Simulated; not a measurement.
Single-point calculation, with input and output: Mg24CO23 (part 3 of 3)

Mg24CO23 (defect cell, 48 atoms in the cell); DFT PBE, scalar-relativistic, plane waves, PAW, spin-polarised; cutoff 420 eV, 2×2×2 k-mesh, Gaussian smearing of 0.05 eV, collinear spins. The structure derives from a Materials Project entry.

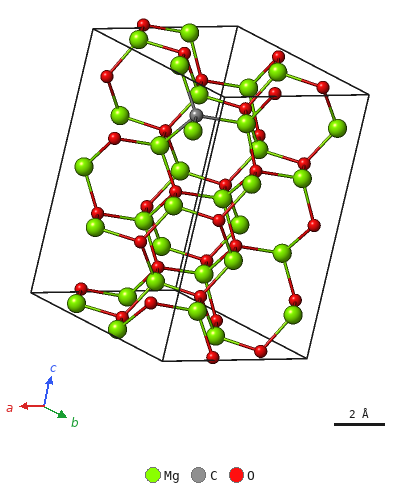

Figure 1. The input geometry (ball-and-stick view of the cell of the calculation, seen at an oblique angle). An atom can appear more than once, as a periodic image.

What the program printed, continued:
```
  k-point 0 ↑: bands = ["-67.0170", "-66.8902", "-66.8198", "-66.7827", "-66.7781", "-66.7777", "-66.7734", "-66.7712", "-66.7688", "-66.7655", "-66.7643", "-66.7634", "-66.7579", "-66.7577", "-66.7496", "-66.7439", "-66.7405", "-66.7351", "-66.7342", "-66.7163", "-66.7139", "-66.6687", "-66.6626", "-66.4437", "-33.8449", "-33.7561", "-33.7447", "-33.6694", "-33.6480", "-33.6445", "-33.6297", "-33.5830", "-33.5809", "-33.5656", "-33.5627", "-33.5611", "-33.5581", "-33.5552", "-33.5526", "-33.5514",
      "-33.5480", "-33.5459", "-33.5450", "-33.5442", "-33.5426", "-33.5403", "-33.5400", "-33.5380", "-33.5358", "-33.5341", "-33.5330", "-33.5321", "-33.5317", "-33.5290", "-33.5268", "-33.5244", "-33.5242", "-33.5236", "-33.5224", "-33.5201", "-33.5195", "-33.5182", "-33.5169", "-33.5159", "-33.5146", "-33.5139", "-33.5109", "-33.5092", "-33.5073", "-33.5066", "-33.5062", "-33.5052", "-33.5027", "-33.5003", "-33.4990", "-33.4956", "-33.4941", "-33.4929", "-33.4920", "-33.4916",
      "-33.4880", "-33.4871", "-33.4854", "-33.4762", "-33.4744", "-33.4686", "-33.4607", "-33.4442", "-33.4381", "-33.4290", "-33.4241", "-33.4230", "-33.4176", "-33.2218", "-33.2090", "-33.1904", "-11.2006", "-10.8673", "-10.8095", "-10.6090", "-10.6030", "-10.5838", "-10.5776", "-10.5627", "-10.5559", "-10.5522", "-10.5408", "-10.5040", "-10.4319", "-10.4124", "-10.4092", "-10.3894", "-10.3872", "-10.3790", "-10.3694", "-10.3577", "-10.2966", "-10.2917", "-10.2893", "-2.7591",
      "1.7902", "1.9076", "1.9167", "1.9173", "1.9489", "2.0056", "2.2979", "2.3136", "2.4277", "2.4325", "2.4389", "2.4417", "2.4721", "2.4802", "2.5152", "2.5357", "2.5990", "2.6331", "2.8828", "2.9093", "2.9570", "3.0847", "3.1346", "3.1527", "3.2146", "3.3048", "3.3200", "3.3337", "3.7439", "3.7903", "3.7909", "3.8114", "3.8361", "3.8436", "3.9324", "3.9385", "3.9398", "3.9854", "3.9984", "4.0069",
      "4.0116", "4.0140", "4.0316", "4.0666", "4.0827", "4.1130", "4.1193", "4.1648", "4.2117", "4.2568", "4.3011", "4.3160", "4.3401", "4.3454", "4.3682", "4.3696", "4.3897", "4.4056", "4.4130", "4.4194", "4.4263", "4.4339", "4.4605", "4.4898", "4.5861", "4.5958", "4.6346", "4.7242", "4.9726", "5.5800", "5.8064", "6.3812", "8.7274", "11.2485", "11.2671", "12.1370", "12.1814", "12.2292", "12.2937", "12.3220",
      "12.3511", "12.4024", "12.4211", "12.4722", "12.4780", "12.5668", "12.7722", "12.9433", "13.2761", "13.4165", "13.4263", "13.4313", "13.4637", "13.6737", "14.2589", "14.3232", "14.4677", "15.1861", "15.1958", "15.2892", "15.3576", "15.4406", "15.4655", "15.6317", "15.8145", "15.8261", "15.8582", "15.9428", "16.0319", "16.1029", "16.1979", "16.3294", "16.3906", "16.4100", "16.4125", "16.4822", "16.5473", "16.5843", "16.6180", "17.8993"]
  k-point 1 ↑: bands = ["-67.0170", "-66.8902", "-66.8198", "-66.7827", "-66.7781", "-66.7777", "-66.7734", "-66.7712", "-66.7688", "-66.7655", "-66.7643", "-66.7634", "-66.7579", "-66.7577", "-66.7496", "-66.7439", "-66.7405", "-66.7351", "-66.7342", "-66.7163", "-66.7139", "-66.6687", "-66.6626", "-66.4437", "-33.8449", "-33.7561", "-33.7447", "-33.6694", "-33.6480", "-33.6445", "-33.6297", "-33.5830", "-33.5809", "-33.5656", "-33.5629", "-33.5610", "-33.5580", "-33.5554", "-33.5526", "-33.5505",
      "-33.5488", "-33.5459", "-33.5447", "-33.5444", "-33.5427", "-33.5401", "-33.5393", "-33.5375", "-33.5364", "-33.5357", "-33.5330", "-33.5323", "-33.5318", "-33.5289", "-33.5253", "-33.5250", "-33.5243", "-33.5231", "-33.5225", "-33.5200", "-33.5196", "-33.5181", "-33.5165", "-33.5159", "-33.5151", "-33.5134", "-33.5107", "-33.5095", "-33.5074", "-33.5064", "-33.5060", "-33.5052", "-33.5031", "-33.5007", "-33.4990", "-33.4956", "-33.4939", "-33.4930", "-33.4920", "-33.4916",
      "-33.4880", "-33.4871", "-33.4854", "-33.4762", "-33.4744", "-33.4685", "-33.4608", "-33.4442", "-33.4381", "-33.4290", "-33.4239", "-33.4231", "-33.4176", "-33.2218", "-33.2090", "-33.1904", "-11.1211", "-11.0706", "-10.6477", "-10.6205", "-10.6181", "-10.6054", "-10.5718", "-10.5387", "-10.5118", "-10.5080", "-10.4915", "-10.4894", "-10.4732", "-10.4675", "-10.4504", "-10.4435", "-10.4368", "-10.3673", "-10.3623", "-10.3091", "-10.2940", "-10.2934", "-10.2881", "-2.7595",
      "1.9664", "2.0043", "2.0716", "2.0983", "2.1036", "2.1258", "2.1266", "2.1328", "2.1483", "2.1674", "2.1874", "2.2686", "2.3252", "2.3882", "2.5194", "2.5636", "2.5941", "2.6619", "2.9401", "2.9701", "2.9759", "3.1231", "3.2640", "3.3133", "3.3601", "3.4169", "3.4907", "3.5203", "3.5603", "3.6085", "3.8409", "3.8837", "3.8956", "3.9178", "3.9212", "3.9487", "3.9646", "3.9659", "3.9859", "3.9909",
      "4.0457", "4.0529", "4.0768", "4.1272", "4.1537", "4.1588", "4.2047", "4.2196", "4.2468", "4.2485", "4.2596", "4.2632", "4.2763", "4.2770", "4.2864", "4.2879", "4.3192", "4.3626", "4.3714", "4.3750", "4.4106", "4.4326", "4.4381", "4.4440", "4.4711", "4.5411", "4.5837", "4.8001", "4.9795", "5.5085", "5.8046", "6.3811", "9.5401", "9.6838", "11.9295", "12.0398", "12.1057", "12.1740", "12.3465", "12.4200",
      "12.4418", "12.4968", "12.5713", "12.6121", "12.6219", "12.7441", "12.8724", "12.9175", "13.1932", "13.2201", "13.4141", "13.4446", "13.6577", "13.7226", "14.1322", "14.2009", "14.5775", "14.6696", "14.7097", "14.8791", "15.2925", "15.3448", "15.7698", "15.7943", "15.8909", "15.9617", "15.9718", "16.0497", "16.0732", "16.1061", "16.1678", "16.1867", "16.3341", "16.3515", "16.6015", "16.6584", "16.7030", "16.8331", "17.1954", "17.3951"]
  k-point 2 ↑: bands = ["-67.0170", "-66.8902", "-66.8198", "-66.7827", "-66.7781", "-66.7777", "-66.7734", "-66.7712", "-66.7688", "-66.7655", "-66.7643", "-66.7634", "-66.7579", "-66.7577", "-66.7496", "-66.7439", "-66.7405", "-66.7351", "-66.7342", "-66.7163", "-66.7139", "-66.6687", "-66.6626", "-66.4437", "-33.8449", "-33.7561", "-33.7447", "-33.6694", "-33.6480", "-33.6446", "-33.6297", "-33.5827", "-33.5808", "-33.5656", "-33.5629", "-33.5621", "-33.5565", "-33.5558", "-33.5538", "-33.5503",
      "-33.5481", "-33.5462", "-33.5444", "-33.5435", "-33.5432", "-33.5409", "-33.5399", "-33.5379", "-33.5374", "-33.5341", "-33.5325", "-33.5320", "-33.5300", "-33.5297", "-33.5255", "-33.5255", "-33.5244", "-33.5232", "-33.5226", "-33.5201", "-33.5186", "-33.5178", "-33.5167", "-33.5156", "-33.5151", "-33.5143", "-33.5103", "-33.5097", "-33.5082", "-33.5072", "-33.5059", "-33.5044", "-33.5022", "-33.5000", "-33.4996", "-33.4957", "-33.4944", "-33.4927", "-33.4922", "-33.4913",
      "-33.4882", "-33.4874", "-33.4856", "-33.4762", "-33.4743", "-33.4686", "-33.4607", "-33.4442", "-33.4382", "-33.4290", "-33.4239", "-33.4231", "-33.4176", "-33.2218", "-33.2090", "-33.1904", "-11.0139", "-10.9783", "-10.8395", "-10.8176", "-10.6326", "-10.6041", "-10.5998", "-10.5737", "-10.5275", "-10.5125", "-10.4794", "-10.4693", "-10.4603", "-10.4237", "-10.4058", "-10.3650", "-10.3513", "-10.3428", "-10.3331", "-10.3253", "-10.3189", "-10.3060", "-10.3006", "-2.7597",
      "2.0229", "2.0431", "2.0753", "2.1139", "2.1237", "2.1367", "2.2293", "2.2437", "2.3102", "2.3275", "2.3417", "2.3801", "2.4308", "2.4887", "2.5178", "2.5434", "2.5511", "2.6008", "2.6338", "2.6642", "2.9698", "3.0347", "3.2423", "3.2769", "3.3050", "3.3483", "3.5513", "3.5563", "3.5817", "3.6045", "3.6442", "3.6924", "3.7110", "3.7700", "3.7918", "3.8076", "3.8465", "3.8952", "3.9179", "3.9335",
      "3.9525", "3.9856", "4.0255", "4.0319", "4.0611", "4.0680", "4.0830", "4.1140", "4.1337", "4.2241", "4.2383", "4.2492", "4.3018", "4.3231", "4.4049", "4.4265", "4.4892", "4.5090", "4.5222", "4.5326", "4.5830", "4.5921", "4.6064", "4.6201", "4.6298", "4.6571", "4.6972", "4.7115", "4.7356", "5.6207", "5.7885", "6.3213", "10.2149", "10.2686", "11.1004", "11.1833", "12.0866", "12.1915", "12.2234", "12.3614",
      "12.7713", "12.8995", "12.9433", "12.9469", "13.0089", "13.0971", "13.1205", "13.1479", "13.1634", "13.2101", "13.2300", "13.3129", "13.3421", "13.4729", "13.5736", "13.6832", "14.9083", "15.0360", "15.1136", "15.1966", "15.2461", "15.2885", "15.3065", "15.3631", "15.7664", "15.8072", "15.9300", "15.9686", "16.0454", "16.1354", "16.2567", "16.3039", "16.3483", "16.3690", "16.5238", "16.5647", "16.6749", "16.7911", "17.4161", "17.5671"]
  k-point 7 ↓: bands = ["-67.0002", "-66.8899", "-66.8049", "-66.7829", "-66.7782", "-66.7776", "-66.7712", "-66.7687", "-66.7655", "-66.7644", "-66.7636", "-66.7601", "-66.7579", "-66.7577", "-66.7495", "-66.7438", "-66.7404", "-66.7347", "-66.7337", "-66.7157", "-66.7133", "-66.6688", "-66.6626", "-66.4444", "-33.8068", "-33.7458", "-33.7355", "-33.6680", "-33.6486", "-33.6452", "-33.5987", "-33.5728", "-33.5656", "-33.5625", "-33.5610", "-33.5608", "-33.5544", "-33.5535", "-33.5513", "-33.5482",
      "-33.5469", "-33.5445", "-33.5438", "-33.5435", "-33.5415", "-33.5404", "-33.5396", "-33.5368", "-33.5357", "-33.5340", "-33.5320", "-33.5316", "-33.5292", "-33.5278", "-33.5254", "-33.5244", "-33.5237", "-33.5226", "-33.5214", "-33.5196", "-33.5186", "-33.5174", "-33.5156", "-33.5153", "-33.5150", "-33.5140", "-33.5107", "-33.5096", "-33.5084", "-33.5062", "-33.5046", "-33.5038", "-33.5012", "-33.5001", "-33.4978", "-33.4946", "-33.4927", "-33.4917", "-33.4910", "-33.4910",
      "-33.4878", "-33.4865", "-33.4850", "-33.4756", "-33.4738", "-33.4681", "-33.4603", "-33.4443", "-33.4381", "-33.4290", "-33.4241", "-33.4229", "-33.4176", "-33.2227", "-33.2108", "-33.1907", "-10.8538", "-10.8370", "-10.8310", "-10.8265", "-10.7991", "-10.7288", "-10.5756", "-10.5571", "-10.5436", "-10.5372", "-10.5349", "-10.4532", "-10.3931", "-10.3831", "-10.3633", "-10.3497", "-10.3363", "-10.2950", "-10.2891", "-10.2824", "-10.2787", "-10.2691", "-10.2645", "-0.9467",
      "1.9279", "1.9347", "2.0168", "2.0275", "2.3998", "2.4215", "2.4332", "2.4408", "2.4571", "2.4706", "2.5015", "2.5065", "2.5282", "2.5721", "2.5795", "2.7582", "2.8491", "2.8672", "2.8683", "2.8989", "2.9004", "2.9586", "2.9669", "2.9743", "3.0655", "3.1126", "3.1338", "3.2500", "3.2792", "3.3162", "3.3383", "3.4110", "3.4838", "3.5350", "3.7839", "3.8220", "3.9463", "4.0001", "4.0121", "4.0137",
      "4.0403", "4.0422", "4.0609", "4.1219", "4.2094", "4.2256", "4.2429", "4.2717", "4.3655", "4.3787", "4.3905", "4.4122", "4.4213", "4.4385", "4.4425", "4.4457", "4.4475", "4.4591", "4.4644", "4.5259", "4.5484", "4.5504", "4.6539", "4.6658", "4.6764", "4.7054", "4.7406", "4.7502", "4.7616", "6.7777", "7.5663", "7.5761", "11.1444", "11.1698", "11.2555", "11.2847", "11.3691", "11.5608", "12.2379", "12.3586",
      "12.4199", "12.4344", "12.4620", "12.8040", "12.9152", "12.9997", "13.2195", "13.3427", "13.5222", "13.5496", "13.6778", "13.8117", "14.1936", "14.2732", "14.2747", "14.4418", "14.4650", "14.7202", "14.9660", "15.0722", "15.0984", "15.2163", "15.4257", "15.5299", "15.5350", "15.5996", "15.8555", "15.8635", "15.8848", "15.9575", "16.0013", "16.0267", "16.0994", "16.3289", "16.4302", "16.4436", "16.6197", "16.6583", "17.8533", "17.8559"]
--- Löwdin populations: 48 sites ---
  site symbol       q [e]    m [muB]
     0     Mg      8.4735     0.0123
     1     Mg      8.4603     0.0009
     2     Mg      8.4619    -0.0005
     3     Mg      8.4625    -0.0005
     4     Mg      8.4614    -0.0001
     5     Mg      8.4624    -0.0002
     6     Mg      8.4630    -0.0000
     7     Mg      8.4630    -0.0000
     8     Mg      8.4614    -0.0000
     9     Mg      8.4625    -0.0002
    10     Mg      8.4625    -0.0005
    11     Mg      8.4619    -0.0005
    12     Mg      8.4987    -0.0091
    13     Mg      8.4631    -0.0012
    14     Mg      8.4847     0.0035
    15     Mg      8.4615     0.0002
    16     Mg      8.4614    -0.0001
    17     Mg      8.4605    -0.0002
    18     Mg      8.4623     0.0001
    19     Mg      8.4622     0.0002
    20     Mg      8.4615    -0.0001
    21     Mg      8.4608    -0.0002
    22     Mg      8.4614     0.0002
    23     Mg      8.4823     0.0057
    24      C      5.4425     1.7141
    25      O      7.3973     0.0009
    26      O      7.4043     0.0037
    27      O      7.4016     0.0098
    28      O      7.4054     0.0018
    29      O      7.3925     0.0220
    30      O      7.4016     0.0003
    31      O      7.4017     0.0003
    32      O      7.4053     0.0019
    33      O      7.3927     0.0215
    34      O      7.4025     0.0081
    35      O      7.4035     0.0050
    36      O      7.3893     0.0312
    37      O      7.3945     0.0188
    38      O      7.3887     0.0342
    39      O      7.3897     0.0298
    40      O      7.4002     0.0005
    41      O      7.4020     0.0004
    42      O      7.4006     0.0009
    43      O      7.4006     0.0009
    44      O      7.4003     0.0005
    45      O      7.4020     0.0004
    46      O      7.3894     0.0303
    47      O      7.3883     0.0355
  spilling = 0.008447 (of n_electrons = 382.000000)
--- Bader charges: 48 sites ---
  site symbol  charge [e]  shift [e]    m [muB]
     0     Mg      1.6882     0.0051     0.0315
     1     Mg      1.7065     0.0055     0.0028
     2     Mg      1.7036     0.0059     0.0001
     3     Mg      1.7029     0.0059     0.0003
     4     Mg      1.7031     0.0059     0.0002
     5     Mg      1.7025     0.0059    -0.0003
     6     Mg      1.7028     0.0059     0.0000
     7     Mg      1.7028     0.0059     0.0000
     8     Mg      1.7031     0.0059     0.0002
     9     Mg      1.7025     0.0059    -0.0003
    10     Mg      1.7031     0.0058     0.0003
    11     Mg      1.7035     0.0059     0.0001
    12     Mg      1.6714     0.0057     0.0025
    13     Mg      1.7057     0.0058     0.0002
    14     Mg      1.6774     0.0057     0.0237
    15     Mg      1.7027     0.0060     0.0009
    16     Mg      1.7015     0.0063     0.0000
    17     Mg      1.7052     0.0059    -0.0003
    18     Mg      1.7023     0.0060     0.0006
    19     Mg      1.7024     0.0060     0.0007
    20     Mg      1.7015     0.0063     0.0000
    21     Mg      1.7051     0.0059    -0.0003
    22     Mg      1.7025     0.0061     0.0009
    23     Mg      1.6785     0.0055     0.0268
    24      C     -1.6711     0.0032     1.6132
    25      O     -1.7027     0.0056     0.0003
    26      O     -1.7083     0.0065     0.0012
    27      O     -1.7033     0.0062     0.0122
    28      O     -1.7020     0.0064     0.0022
    29      O     -1.6969     0.0059     0.0275
    30      O     -1.7024     0.0059     0.0002
    31      O     -1.7024     0.0059     0.0002
    32      O     -1.7020     0.0064     0.0023
    33      O     -1.6974     0.0059     0.0264
    34      O     -1.7045     0.0062     0.0099
    35      O     -1.7077     0.0064     0.0027
    36      O     -1.6944     0.0058     0.0379
    37      O     -1.6989     0.0059     0.0192
    38      O     -1.6923     0.0059     0.0399
    39      O     -1.6938     0.0057     0.0346
    40      O     -1.7036     0.0058     0.0003
    41      O     -1.7015     0.0059     0.0002
    42      O     -1.7025     0.0059     0.0010
    43      O     -1.7024     0.0059     0.0010
    44      O     -1.7036     0.0058     0.0003
    45      O     -1.7015     0.0059     0.0002
    46      O     -1.6937     0.0057     0.0354
    47      O     -1.6916     0.0058     0.0412
  estimated error of the sums over rays = 3.6e-4 e
```

Key numbers:

```tsv
quantity	value
outcome	converged
electrons treated	382
free energy	−59532.2313 eV
Fermi energy	7.155 eV
gap on the k-point mesh	0.55 eV
net moment of the cell	2.00 μB
integrated absolute moment	2.09 μB
largest force (length of the vector)	0.030 eV/Å
hardware	4 threads of Arm Neoverse V2, 24 GiB of memory available, shared host
wall time	2.8 min (CPU time 11 min)
peak memory	3.3 GiB
```
